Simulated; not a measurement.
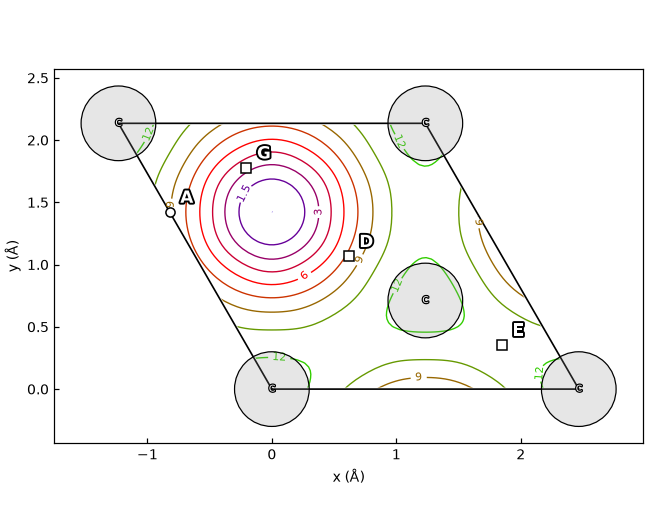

N₂ on a two-dimensional sheet of C (8 atoms of substrate and one adsorbate in a 2 × 2 cell). 
- N2 is moved over the surface cell; relaxed at each place: the height of the adsorbate's atoms; substrate rigid; the origin of the map has the adsorbate above C1.
- Places are given modulo a cell vector. The map is drawn in real space over the plane of the surface.
- The grid has 6 × 6 points; 7 points were computed and 29 follow by symmetry.
- Places are given in fractions of the 1 × 1 surface cell.
- Energies: meV, counted from the lowest grid point.
- Computed with DFT PBE+D3(BJ), scalar-relativistic, plane waves, PAW. Settings: cutoff 420 eV, k-mesh 6×6×1, gaussian smearing 0.1 eV, no spin polarisation.

Drawn: contour lines labelled in meV, labelled circles for the atoms of the top layer, the outline of one cell of the plane, lettered points. Between grid points the surface is interpolated.

Is E the lowest point of the computed grid?

No. E lies 11.4 meV above the lowest grid point, which is at a sixfold hollow, (2/6, 4/6) of the cell vectors.

What kind of point is each of A, D, E, G: minimum, saddle, maximum or slope?

A: on a slope; D: on a slope; E: saddle point; G: on a slope. (In these two coordinates alone; a stationary point may lie a little off the grid point.)

Rank the lettered points by energy, lowest first.

G (3.5 meV), D (7.8 meV), A (9.1 meV), E (11.4 meV).

PAW datasets: the set soft_1.

The run behind this (10 atoms in its input) needed 12 min on one thread of Arm Neoverse V2. The command was `dft run input.yaml --threads 1 --pin off --max-ram 3072MiB --backend cpu --events-out ev --progress --plain --runs-dir out`. The host was shared, so the time is rough. The program was a development build.
